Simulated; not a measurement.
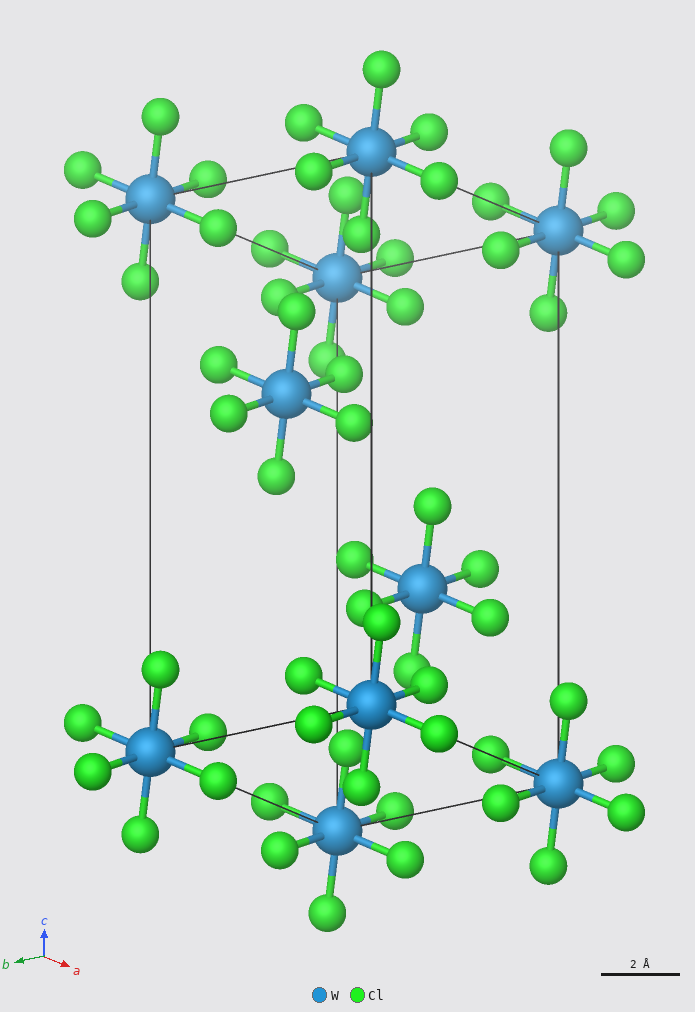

Ball-and-stick representation of a periodic structure, projected from a general direction. Atoms at the boundary of the conventional unit cell (the box) are drawn once for each face, edge or corner they touch. Finite groups of bonded atoms are drawn whole.

Bonding distances used: Cl–W up to 2.90 Å (cut-off distances).

The composition is WCl₆.

Question: What does the coordination shell of W look like?

Answer: Each W has six Cl in an octahedral arrangement at about 2.3 Å.

Question: Which atoms are bonded to Cl?

Answer: One W at about 2.3 Å.

Question: What kind of network do the bonds form?

Answer: The bonds build separate WCl6 groups.

The structure was taken from a structure as deposited in the Crystallography Open Database. The geometry comes from a coarse first relaxation with the program, DFT PBE+D3(BJ), scalar-relativistic, plane waves, PAW.

Run time: the PBE+D3(BJ) cell relaxation behind this (7 atoms in its input) took 35 s of wall time on 2 threads of Arm Neoverse V1, with a peak memory of 0.56 GiB. The host was shared with other jobs. The program was a development build.
